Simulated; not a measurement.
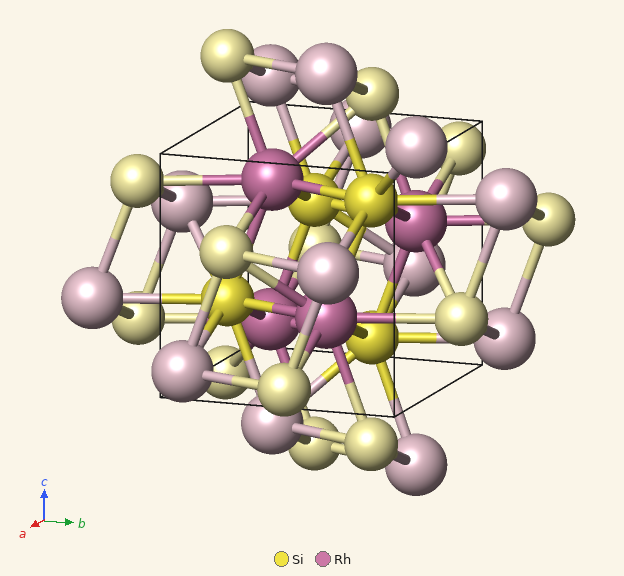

A ball-and-stick rendering, viewed slightly off an axis. One conventional unit cell is outlined, and atoms on its boundary appear in each equivalent place. Every bond is drawn to its end, so some atoms lie outside the box, in fainter colours.

SiRh, space group P2_13 (No. 198), a = 4.718 Å, b = 4.718 Å, c = 4.718 Å, α = 90.00°, β = 90.00°, γ = 90.00°. The starting point was a structure listed in the Materials Project. Earlier steps of the study may have refined or changed the cell and positions. A calculation with the program used it as input.

This one geometry was computed with an electronic-structure code (DFT, plane waves, PAW) at four levels of theory: PBE, PBE with spin-orbit coupling, LDA and r2SCAN.

Which level gives the highest pressure at this volume, and what does that say about its equilibrium volume?

Highest: PBE (0.0 GPa) and PBE with spin-orbit coupling (0.0 GPa), which points to the largest equilibrium volume. Lowest, with the smallest volume: LDA (-11.0 GPa). Levels within 0.5 GPa of each other can't be told apart.

How does the band gap change with the level of theory?

All levels give a metal.

Collect the results in a table.

| level | cutoff (eV) | k-mesh of the run's cell | gap (eV) | pressure (GPa) |
| --- | --- | --- | --- | --- |
| PBE | 420 | 8×8×8 | metal | 0.0 |
| PBE with spin-orbit coupling | 420 | 8×8×8 | metal | 0.0 |
| LDA | 420 | 8×8×8 | metal | -11.0 |
| r2SCAN | 500 | 8×8×8 | metal | -5.3 |

Gaps are taken on the k-mesh, the band path or extra points of each run.

Wall-clock times with 8 atoms in the input: LDA single point, 91 s; PBE single point, 95 s; r2SCAN single point, 2.4 min; PBE single point with spin-orbit coupling, 2.8 min. They ran on 2 threads of Arm Neoverse V2. Launch command: `dft run input.yaml --threads 2 --pin off --max-ram 5120MiB --backend cpu --events-out ev --progress --plain --runs-dir out`. Each time covers all that its run computed. The hosts were shared, so the times are rough. The program was a development build.
